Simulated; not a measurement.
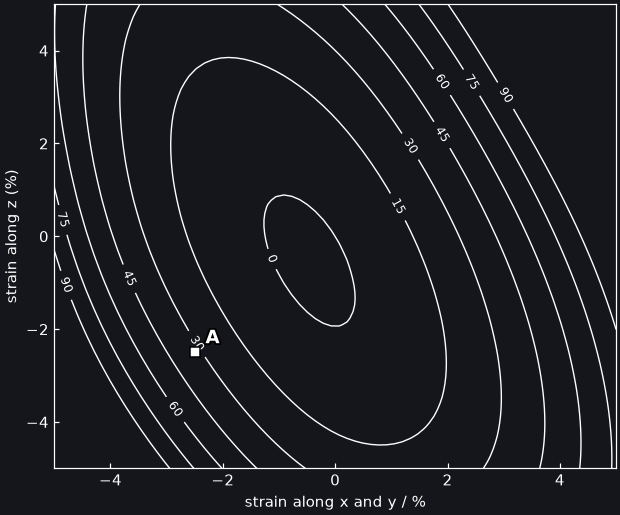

AlRu (Pm-3m, No. 221; 2 atoms in the cell). The cell is strained homogeneously, by one strain along x and y and another along z, with fractional coordinates fixed (x, y and z along the cube axes). The first coordinate is: strain along x and y; the second: strain along z. Grid: 5 × 5 points. Energies are in meV/atom, from the lowest grid point. The reference cell is the one listed in the database, not relaxed at this level. Method: DFT PBEsol, scalar-relativistic, plane waves, PAW. Settings: cutoff 420 eV, k-mesh 16×16×16, gaussian smearing 0.15 eV, no spin polarisation.

Drawn: contour lines labelled in meV/atom (none above 90), the point A. Between grid points the surface is interpolated.

**Is A at rest? If not, where is it pushed?**

A, at strain along x and y = −2.5 %, strain along z = −2.5 %, is not a stationary point. The computed force is 24 meV/atom for each 1 % towards larger values of strain along x and y and 12 meV/atom for each 1 % towards larger values of strain along z.
